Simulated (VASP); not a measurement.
## What a change does: single-point calculation on Pr

System: Pr (Im-3m, 1 atom in the cell).
Method of run A: Kohn-Sham DFT of a periodic cell, PBE, VASP PAW PBE potentials, recommended, spin-polarised (VASP 6.6.1).

The structure derives from a Materials Project entry. 

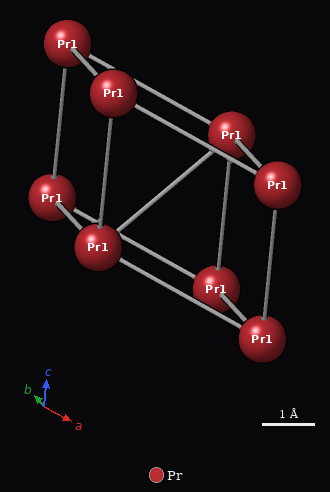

The structure (ball-and-stick view of the cell of the calculation, seen slightly off an axis; atoms are numbered from 1 in the order of the input). Near neighbours in the crystal (not all of them lie inside the picture): Pr has 8 Pr at 3.63 Å.

INCAR, run A:
```
SYSTEM = Pr
ALGO = Normal
EDIFF = 1E-6
ENCUT = 520
GGA = PE
ISIF = 2
ISMEAR = -1
ISPIN = 2
LASPH = .TRUE.
LCHARG = .FALSE.
LMAXMIX = 6
LORBIT = 11
LREAL = .FALSE.
LWAVE = .FALSE.
MAGMOM = 2
NBANDS = 16
NELM = 150
PREC = Accurate
SIGMA = 0.05
```

KPOINTS, run A:
```
k-points
0
G
  9 9 9
  0 0 0
```

POSCAR, run A:
```
Pr
1.0
   -2.0973721543      2.0973721543      2.0973721543
    2.0973721543     -2.0973721543      2.0973721543
    2.0973721543      2.0973721543     -2.0973721543
Pr
1
Direct
    0.0000000000      0.0000000000      0.0000000000
```

Launched with:
```bash
cat potpaw_PBE.64/Pr/POTCAR > POTCAR
mpirun -np 1 vasp_std > vasp.out
```

Hardware: 1 thread of Intel Xeon (Sapphire Rapids), 192 GiB of memory available, shared host.

OSZICAR and lines of OUTCAR (run A):
```
N       E                     dE             d eps       ncg     rms          rms(c)
DAV:   1     0.942920257853E+02    0.94292E+02   -0.48682E+03  2456   0.151E+03
DAV:   2     0.182349577195E+01   -0.92469E+02   -0.84227E+02  3360   0.221E+02
DAV:   3    -0.759649762648E+01   -0.94200E+01   -0.89905E+01  3280   0.972E+01
DAV:   4    -0.783266789092E+01   -0.23617E+00   -0.23388E+00  3792   0.101E+01
DAV:   5    -0.784695872038E+01   -0.14291E-01   -0.14058E-01  2952   0.201E+00    0.370E+01
DAV:   6    -0.222458920682E+02   -0.14399E+02   -0.10927E+02  3008   0.802E+01    0.464E+01
DAV:   7    -0.510453276594E+01    0.17141E+02   -0.22351E+01  3112   0.561E+01    0.148E+01
DAV:   8    -0.543381101814E+01   -0.32928E+00   -0.11140E+00  3696   0.136E+01    0.492E+00
DAV:   9    -0.537251228140E+01    0.61299E-01   -0.43897E-01  3592   0.889E+00    0.624E+00
DAV:  10    -0.541485653334E+01   -0.42344E-01   -0.64625E-02  3616   0.295E+00    0.253E+00
DAV:  11    -0.545181575789E+01   -0.36959E-01   -0.16142E-02  3784   0.212E+00    0.148E+00
DAV:  12    -0.549138094759E+01   -0.39565E-01   -0.44574E-02  3360   0.359E+00    0.377E+00
DAV:  13    -0.548763839951E+01    0.37425E-02   -0.18924E-02  3352   0.211E+00    0.728E-01
DAV:  14    -0.548817331233E+01   -0.53491E-03   -0.79300E-03  3472   0.144E+00    0.808E-01
DAV:  15    -0.548896471598E+01   -0.79140E-03   -0.81763E-04  3384   0.439E-01    0.427E-01
DAV:  16    -0.548891711408E+01    0.47602E-04   -0.44261E-04  3432   0.344E-01    0.373E-02
DAV:  17    -0.548891481158E+01    0.23025E-05   -0.21761E-05  3776   0.733E-02    0.359E-02
DAV:  18    -0.548891532014E+01   -0.50856E-06   -0.49628E-06  3288   0.360E-02
   1 F= -.54889153E+01 E0= -.54717129E+01  d E =-.344049E-01  mag=     2.7974
[... from OUTCAR:]
  free energy    TOTEN  =        -5.48891532 eV
  energy without entropy =       -5.45451045  energy(sigma->0) =       -5.47171288
 E-fermi :   5.5968     XC(G=0):  -9.6355     alpha+bet :-12.5834
  free  energy   TOTEN  =        -5.4889153201 eV
  energy  without entropy=       -5.4545104462  energy(sigma->0) =       -5.47171288
```

The input of run B differs as follows (lines with − go, lines with + come):
```diff
-ALGO = Normal
+ALGO = Fast
+LCHARG = .TRUE.
-LCHARG = .FALSE.
+LELF = .TRUE.
+LVHAR = .TRUE.
-k-points
+regular mesh
-   -2.0973721543      2.0973721543      2.0973721543
-    2.0973721543     -2.0973721543      2.0973721543
-    2.0973721543      2.0973721543     -2.0973721543
+   -2.1249723214      2.1249723214      2.1249723214
+    2.1249723214     -2.1249723214      2.1249723214
+    2.1249723214      2.1249723214     -2.1249723214
```

What does this change do to the results?

With the same functional and potentials, run B lies 15.3 meV per atom higher. The pressure goes from −1.87 to −2.09 GPa. The volume per atom goes from 36.91 to 38.38 Å³. The cell is scaled evenly with the atoms at fixed fractional positions, so −ΔP/Δ ln V estimates the bulk modulus midway between the two volumes: about 5.8 GPa. The SCF takes 40 iterations against 18. The plane waves at Γ go from 1008.0 to 1055.0. On the same kind of shared host run B took about 1.8 times as long.

OSZICAR and lines of OUTCAR (run B):
```
N       E                     dE             d eps       ncg     rms          rms(c)
DAV:   1     0.920568479119E+02    0.92057E+02   -0.49282E+03  2440   0.148E+03
DAV:   2     0.249842802944E+01   -0.89558E+02   -0.81400E+02  3256   0.213E+02
DAV:   3    -0.739124161949E+01   -0.98897E+01   -0.94150E+01  3296   0.955E+01
DAV:   4    -0.763332212965E+01   -0.24208E+00   -0.24076E+00  3784   0.104E+01
DAV:   5    -0.764544620460E+01   -0.12124E-01   -0.12109E-01  2904   0.198E+00    0.362E+01
RMM:   6    -0.220818541188E+02   -0.14436E+02   -0.31544E+01  2964   0.106E+02    0.428E+01
RMM:   7    -0.482473513503E+01    0.17257E+02   -0.14568E+01  2611   0.580E+01    0.174E+01
[...]
RMM:  32    -0.547359197911E+01   -0.31773E-05   -0.31216E-05  2295   0.284E-02    0.926E-03
RMM:  33    -0.547359956742E+01   -0.75883E-05   -0.80492E-05  2344   0.283E-02    0.700E-03
RMM:  34    -0.547360262178E+01   -0.30544E-05   -0.27033E-05  2213   0.251E-02    0.685E-03
RMM:  35    -0.547360580092E+01   -0.31791E-05   -0.33173E-05  2142   0.237E-02    0.524E-03
RMM:  36    -0.547360709004E+01   -0.12891E-05   -0.13769E-05  2093   0.206E-02    0.539E-03
RMM:  37    -0.547360970226E+01   -0.26122E-05   -0.25820E-05  2067   0.216E-02    0.943E-03
RMM:  38    -0.547361084973E+01   -0.11475E-05   -0.11057E-05  1985   0.189E-02    0.639E-03
RMM:  39    -0.547361312840E+01   -0.22787E-05   -0.21670E-05  1940   0.182E-02    0.491E-03
RMM:  40    -0.547361401010E+01   -0.88170E-06   -0.85190E-06  1883   0.160E-02
   1 F= -.54736140E+01 E0= -.54562140E+01  d E =-.348000E-01  mag=     2.8090
[... from OUTCAR:]
  free energy    TOTEN  =        -5.47361401 eV
  energy without entropy =       -5.43881402  energy(sigma->0) =       -5.45621402
 E-fermi :   5.3199     XC(G=0):  -9.4672     alpha+bet :-12.0995
  free  energy   TOTEN  =        -5.4736140101 eV
  energy  without entropy=       -5.4388140235  energy(sigma->0) =       -5.45621402
```

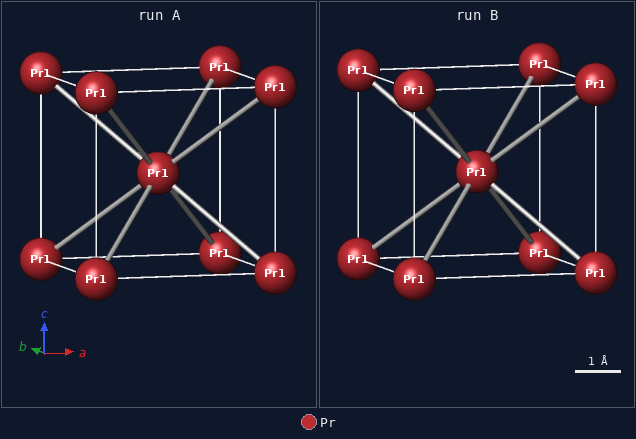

The two input geometries at one scale (ball-and-stick view of the cell 2 times as large as that of the calculation, set on its symmetry axes, seen slightly off an axis). No atom moves by more than 0.005 Å relative to the cell. The drawn cell changes as follows: a = b = c 4.195 → 4.250 Å (+1.3 %); the volume changes by +4.0 %. Among the contacts that change: Pr1–Pr1 3.633 → 3.681 Å.

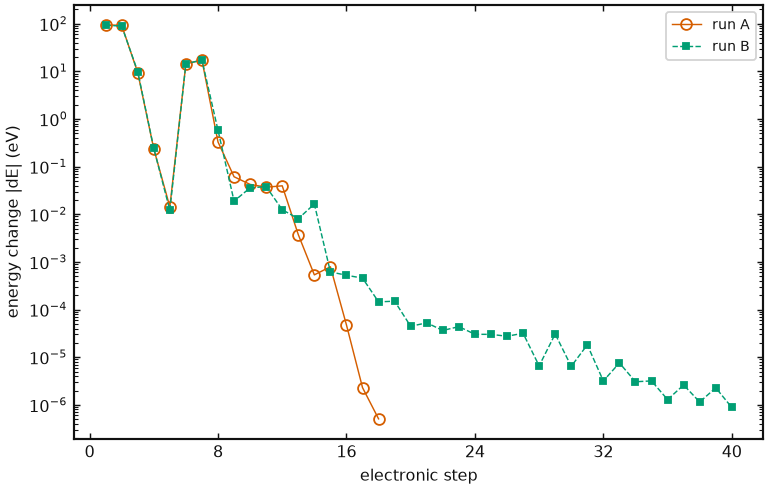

Convergence of the two runs: energy change |dE| against the electronic step. Run A takes 18 steps in all, and run B takes 40.

The two runs side by side:

```csv
quantity,run A,run B
outcome,converged,converged
free energy per atom (eV),−5.4889,−5.4736
"energy per atom, smearing taken to zero (eV)",−5.4717,−5.4562
gap on the mesh (eV),0.00,0.00
net moment of the cell (μB),2.80,2.81
pressure (GPa),−1.87,−2.09
volume per atom (Å³),36.91,38.38
largest force (eV/Å),0.000,0.000
SCF iterations,18,40
irreducible k-points,35,35
plane waves at Γ,1008,1055
```

Time and hardware: of two timed runs behind this (PBE single point), the shorter took 58 s of wall time and the longer 1.7 min, on one MPI rank of Intel Xeon Platinum 8488C (Sapphire Rapids). The machines were shared, so the times are rough.
